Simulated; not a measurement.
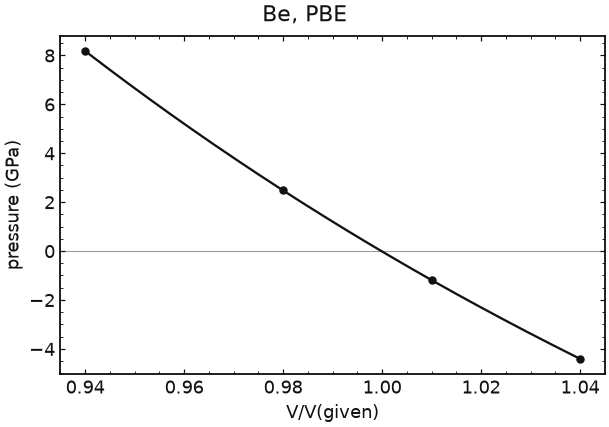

The figure shows the pressure against V/V(given) for Be, space group P4_2/mnm (No. 136).

Starting cell:
```yaml
crystal:
  lattice:
    - [3.74680, 0.00000, 0.00000]
    - [0.00000, 3.74680, 0.00000]
    - [0.00000, 0.00000, 2.28130]
  atoms:
    - { symbol: Be, position: [0.29740, 0.29740, 0.00000] }
    - { symbol: Be, position: [0.70260, 0.70260, 0.00000] }
    - { symbol: Be, position: [0.20260, 0.79740, 0.50000] }
    - { symbol: Be, position: [0.79740, 0.20260, 0.50000] }
```

How it was computed, with an electronic-structure code: periodic Kohn-Sham DFT of a crystal at fixed atoms, scaled to the stated factor times the given cell; pressure positive in compression. Level: PBE.

method frozen-core PAW; relativity scalar; k mesh 9×9×14; occupations Fermi–Dirac; smearing width 0.05 eV; wave cutoff 420 eV; PAW set soft_2.

V(given) is 8.01 Å³/atom.

From this curve and the settings, what does the calculation give for the largest field gradient Vzz at the same points?

The largest field gradient Vzz falls from 0.146 1e21 V/m² at V/V(given) 0.94 to 0.139 1e21 V/m² at 1.04.

| V/V(given) | largest field gradient Vzz (1e21 V/m²) |
| --- | --- |
| 0.94 | 0.146 |
| 0.98 | 0.143 |
| 1.01 | 0.141 |
| 1.04 | 0.139 |

Note: no gap: field gradients move with the k mesh; the atomic fractions, and in a volume scan the shape, are frozen while scaling, which makes layered, chain and framework solids too stiff.

Run times: 4 timed runs behind this (inputs of 4 atoms) took 2.7 to 3.7 s of wall time each, on one thread of Intel Xeon Platinum 8375C (Ice Lake). Launch command: `dft run input.yaml --threads 1 --pin off --max-ram 6144MiB --backend cpu --events-out ev --progress --plain --runs-dir out`. The hosts were shared with other jobs. The program was a development build.
